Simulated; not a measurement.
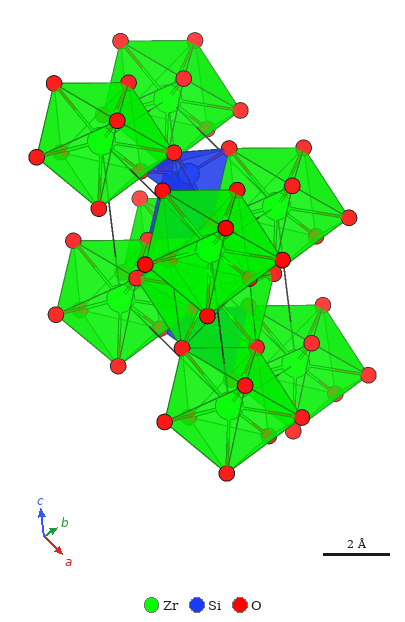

The structure as given in the input (polyhedral view of the cell of the calculation, seen slightly off an axis; polyhedra are completed across the faces of the cell). An atom can appear more than once, as a periodic image.

**Band-structure calculation, with input and output: ZrSiO$_{4}$**

System: ZrSiO$_{4}$ (I4₁/amd, 12 atoms in the cell).
Method: DFT PBE, scalar-relativistic, plane waves, PAW, no spin polarisation.

The structure derives from an entry of the Crystallography Open Database.

**Log**
```
scf.n_extra_bands = 6 over 40 filled bands (N_el = 80.0): the run solves 46 bands
Engine: dft, aarch64-unknown-linux-gnu
Pseudopotentials: kind: paw
Pseudopotential: Zr, paw, valence charge 12, recommended cutoff 420 eV (normal), Zr.paw
Pseudopotential: Si, paw, valence charge 4, recommended cutoff 420 eV (normal), Si.paw
Pseudopotential: O, paw, valence charge 6, recommended cutoff 420 eV (normal), O.paw
Functional definition: PBE
  parameter kappa = 0.804
  parameter beta = 0.06672455060314922
  exchange = pbe_x(kappa = kappa, mu = beta*pi^2/3)
  correlation = pbe_c(beta = beta)
Crystal: 12 atoms, lattice volume = 131.293 Å³
Basis set: ecut = 420 eV, 2547 PW (Γ), exchange–correlation on 80×80×80 points (8 copies of the dense FFT grid, shifted against one another)
Bands: 46, of which v1, the nominal top of the filled ones, is band 40 counted from 1 (39 counted from 0)
Symmetry: 16 space group operations
Space group: I41/amd (ITA 141), of the structure as read, at distance tolerance 5.1e-5 Å
k-points: 30 of 216
Non-local potential: Zr, projectors of the file, l = 0: 3, l = 1: 2, l = 2: 2, l = 3: 2
Non-local potential: Si, projectors of the file, l = 0: 2, l = 1: 2, l = 2: 2
Non-local potential: O, projectors of the file, l = 0: 2, l = 1: 2, l = 2: 1
PAW form: soft (Blöchl's): semilocal exchange-correlation on the pseudo side does not see the compensation charge
PAW one-centre angular grid: Zr, 590 points (default); XC on 64 Gauss nodes
PAW one-centre angular grid: Si, 110 points (default); XC on 64 Gauss nodes
PAW one-centre angular grid: O, 110 points (default); XC on 64 Gauss nodes
Initial density: superposition of atomic densities (neutral atoms: chi_scale 0, normalization atom), corrected by the library's trained network
Initial wavefunctions: pseudopotential atomic-orbital guess
Functional: x = pbe(κ = 0.804, μ = 0.2195149727645171), c = pbe(β = 0.06672455060314922)
SCF iter   1: F=—  HF=-14196.394916 eV  |F-HF|=—  |Δ(HF+E_count)|=         —  Δρ=2.52e-3  dr2=2.74e-3  ethr=1.77e-3  ⟨swp⟩=6.8  Hψ=5755  notcnv=0
preconditioner: auto → Resta (q_TF=auto, 2.512 Å⁻¹)  ε∞=4.5  [insulator: Δε(μ)=4.714 eV  Ē_g=15.119 eV  σ=0.020 eV  W_gap=1.00  n_scr=42 (ndim 8)  ℏωp=28.3 eV  f_vac=0.006  D(μ)=0.00/eV (n_scr^D=0)  ε∞_Penn≈4.5]
SCF iter   2: F=—  HF=-14196.395132 eV  |F-HF|=—  |Δ(HF+E_count)|=   2.16e-4  Δρ=1.37e-3  dr2=5.79e-4  ethr=3.43e-6  ⟨swp⟩=2.0  Hψ=2951  notcnv=0  defer=49
SCF iter   3: F=—  HF=-14196.396106 eV  |F-HF|=—  |Δ(HF+E_count)|=   9.74e-4  Δρ=3.87e-4  dr2=5.87e-5  ethr=7.23e-7  ⟨swp⟩=2.0  Hψ=2450  notcnv=0  defer=49
SCF iter   4: F=—  HF=-14196.396230 eV  |F-HF|=—  |Δ(HF+E_count)|=   1.25e-4  Δρ=9.38e-5  dr2=1.23e-5  ethr=7.34e-8  ⟨swp⟩=2.0  Hψ=2531  notcnv=0  defer=49
SCF iter   5: F=—  HF=-14196.396232 eV  |F-HF|=—  |Δ(HF+E_count)|=   1.91e-6  Δρ=4.20e-5  dr2=2.82e-6  ethr=1.53e-8  ⟨swp⟩=2.0  Hψ=2280  notcnv=0  defer=49
SCF iter   6: F=-14196.396232 eV  HF=-14196.396232 eV  |F-HF|=4.79e-8  |Δ(HF+E_count)|=   1.66e-7  Δρ=7.37e-6  dr2=5.62e-8  ethr=1.25e-10  ⟨swp⟩=7.3  Hψ=6510  notcnv=0
SCF 1 converged in 6 iterations: F = -14196.396232 eV  dr2 = 5.62e-8
  greatest PAW one-centre occupation: 0.995 electrons in one spin orbital (limit 2), on the Zr atom at site 1 (counted from 0), in its partial waves of l = 0
```

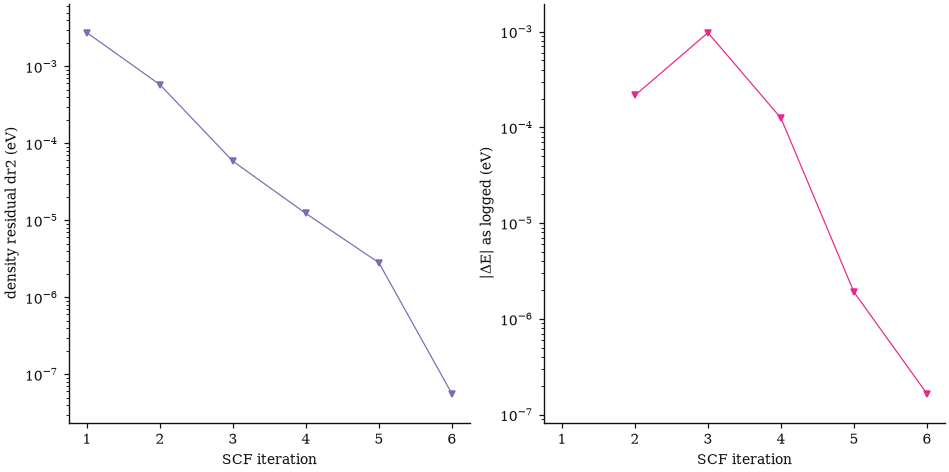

Convergence of the self-consistent field: density residual dr2 and size of the energy change against the SCF iteration. The residual falls at every step.

```
NSCF: frozen V_eff on 99 k-points
SCF converged after 6 iterations
Free energy (F): -14196.396232 eV
Harris-Foulkes:  -14196.396232 eV  (|F-HF|=4.79e-8)
Internal energy: -14196.396232 eV  (E = F + TS)
E sigma→0 (E₀):  -14196.396232 eV
Fermi energy:    10.399528 eV
--- Per-component energies (eV) ---
  E_band       = -268.750798
  E_kinetic    = 2179.990309
  E_local      = -4309.708196  (includes V_loc(G=0)·N_el)
  E_nonlocal   = 583.118682
  E_hartree    = 1485.631339
  E_xc         = -1033.385461
  E_vxc        = -1241.067367  (∫ρ·V_xc dr)
  E_paw        = -8199.575839  (= ΣΔE_a)
  E_vpaw       = -452.365474  (= ΣTr[D̂ρ^β])
  E_aug_tail   = 0.019994  (compensation charges beyond the density's cutoff)
  E_ewald      = -4902.487061
  E_smearing   = -0.000000  (= −TS)
  E_closure    = -0.000000  (closes the sum)
  Σ components = -14196.396232   (vs F -14196.396232, Δ=0.00e0)
--- Forces (eV/Å), atoms counted from 1 ---
  atom   1  Zr     0.00000000     0.00000000    -0.00000000
  atom   2  Zr    -0.00000000     0.00000000     0.00000000
  atom   3  Si    -0.00000000     0.00000000    -0.00000000
  atom   4  Si     0.00000000     0.00000000     0.00000000
  atom   5  O     -0.00000000    -0.00002650    -0.00120402
  atom   6  O      0.00002650    -0.00000000    -0.00120402
  atom   7  O     -0.00000000     0.00002650    -0.00120402
  atom   8  O     -0.00002650     0.00000000    -0.00120402
  atom   9  O      0.00000000     0.00002650     0.00120402
  atom  10  O      0.00002650    -0.00000000     0.00120402
  atom  11  O      0.00000000    -0.00002650     0.00120402
  atom  12  O     -0.00002650     0.00000000     0.00120402
  max |Σ_I F_I| component: 1.08e-18 eV/Å
--- Stress (GPa, compression-positive) ---
        4.807694       0.000000       0.000000
        0.000000       4.807694      -0.000000
        0.000000      -0.000000       4.793770
  P = ⅓ Tr σ = 4.8031 GPa (48.031 kbar)
--- Band table (eV; the first three rows and the last of 30) ---
  k-point 0: bands = ["-39.5644", "-39.5364", "-17.8441", "-17.8441", "-17.7157", "-17.6695", "-17.5612", "-17.5612", "-10.9282", "-10.0474", "-9.1887", "-8.9903", "-8.6323", "-8.6323", "-8.4515", "-8.4515", "0.6483", "2.2034", "2.3140", "2.8255", "2.8255", "3.4642", "3.9995", "4.0108", "4.9400", "4.9894", "4.9894", "5.1265", "5.6194", "5.6194", "6.4666", "6.4666", "7.1926", "7.1926", "7.2400", "7.3875", "7.4770", "7.4850", "7.4850", "8.0325", "12.9968", "13.3749", "13.4231", "13.4231", "14.2265", "14.4224"]
  k-point 1: bands = ["-39.5625", "-39.5383", "-17.8530", "-17.8279", "-17.7064", "-17.6846", "-17.5835", "-17.5462", "-10.8277", "-10.0462", "-9.1409", "-8.9722", "-8.6895", "-8.6631", "-8.5531", "-8.5025", "0.8543", "2.3365", "2.4849", "2.7975", "2.8090", "3.7185", "4.1364", "4.2090", "4.3754", "4.6124", "5.1427", "5.4181", "5.5042", "5.5113", "6.4317", "6.5439", "7.1295", "7.1314", "7.1825", "7.2280", "7.2640", "7.3514", "7.4828", "7.9162", "12.9258", "13.2005", "13.4120", "13.4189", "14.3627", "14.4921"]
  k-point 2: bands = ["-39.5574", "-39.5434", "-17.8533", "-17.7819", "-17.7710", "-17.6414", "-17.6237", "-17.5413", "-10.5655", "-10.0844", "-9.0093", "-8.9191", "-8.8128", "-8.7658", "-8.7415", "-8.6405", "1.3959", "2.4591", "2.9001", "2.9269", "2.9467", "3.8158", "3.9901", "4.0606", "4.4763", "4.5723", "4.9249", "5.1191", "5.5363", "5.8550", "6.0547", "6.6332", "6.7586", "6.7821", "6.9684", "7.1236", "7.1503", "7.2455", "7.4123", "7.6433", "12.8374", "12.9301", "13.4906", "13.5158", "14.1306", "14.1634"]
  k-point 29: bands = ["-39.5504", "-39.5504", "-17.8653", "-17.8653", "-17.6955", "-17.6955", "-17.5442", "-17.5442", "-10.4549", "-10.4549", "-9.1408", "-9.1408", "-8.5531", "-8.5531", "-8.5408", "-8.5408", "1.2140", "1.2140", "3.0917", "3.0917", "3.3026", "3.3026", "4.4457", "4.4457", "4.9885", "4.9885", "5.1933", "5.1933", "6.1771", "6.1771", "6.2411", "6.2411", "6.4823", "6.4823", "6.7008", "6.7008", "6.9315", "6.9315", "7.2600", "7.2600", "13.5194", "13.5194", "13.8522", "13.8522", "13.9058", "13.9058"]
```

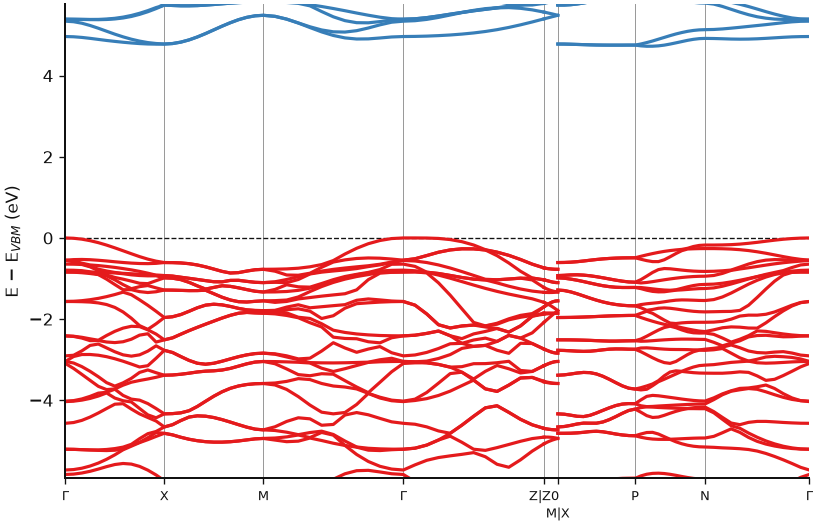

Band structure along Γ–X–M–Γ–Z|Z0–M|X–P–N–Γ, with energies from the valence-band top. There is a gap of 4.72 eV on this path, indirect, from Γ to between P and N.

This output came from the following input.

**The input**
```yaml
crystal:
  lattice:
    - [-3.3089902856, 3.3089902856, 2.9977173019]
    - [3.3089902856, -3.3089902856, 2.9977173019]
    - [3.3089902856, 3.3089902856, -2.9977173019]
  atoms:
    - { symbol: Zr, position: [0.75, 0.25, 0.5] }
    - { symbol: Zr, position: [0.0, 0.0, 0.0] }
    - { symbol: Si, position: [0.25, 0.75, 0.5] }
    - { symbol: Si, position: [0.5, 0.5, 0.0] }
    - { symbol: O, position: [0.1353626092, 0.3200702963, 0.8152923129] }
    - { symbol: O, position: [0.0700702963, 0.7547779833, 0.6847076871] }
    - { symbol: O, position: [0.5047779833, 0.3200702963, 0.1847076871] }
    - { symbol: O, position: [0.0700702963, 0.3853626092, 0.3152923129] }
    - { symbol: O, position: [0.6146373908, 0.9299297037, 0.6847076871] }
    - { symbol: O, position: [0.6799297037, 0.8646373908, 0.1847076871] }
    - { symbol: O, position: [0.2452220167, 0.9299297037, 0.3152923129] }
    - { symbol: O, position: [0.6799297037, 0.4952220167, 0.8152923129] }
basis:
  ecutwfc: 420
kpoints:
  mp_grid: { grid: [6, 6, 6] }
  band_path:
    path:
      - [[0.0, 0.0, 0.0], [0.0, 0.0, 0.5], [-0.5, 0.5, 0.5], [0.0, 0.0, 0.0], [0.4551778, 0.4551778, -0.4551778]]
      - [[-0.4551778, 0.5448222, 0.4551778], [-0.5, 0.5, 0.5]]
      - [[0.0, 0.0, 0.5], [0.25, 0.25, 0.25], [0.0, 0.5, 0.0], [0.0, 0.0, 0.0]]
    npoints: 12
hamiltonian:
  xc: pbe
scf:
  occupations: { method: gaussian, width: 0.02 }
  n_extra_bands: 6
output:
  forces: true
  stress: true
  eigenvalues: true
```

Launched with:
```bash
dft run input.yaml --threads 4 --pin off --max-ram 10240MiB --backend cpu --events-out ev --progress --plain --runs-dir out
```

**Summary**

- outcome: converged
- space group (tolerance 0.01 Å): I4₁/amd (141)
- electrons treated: 80
- free energy: −14196.3962 eV
- Fermi energy: 10.400 eV
- gap on the k-point mesh: 4.73 eV
- gap on the band path: 4.72 eV
- pressure: 4.80 GPa
- largest force (length of the vector): 0.001 eV/Å
- hardware: 4 threads of Arm Neoverse V2, 24 GiB of memory available, shared host
- wall time: 6.8 s (CPU time 27 s)
- peak memory: 0.57 GiB
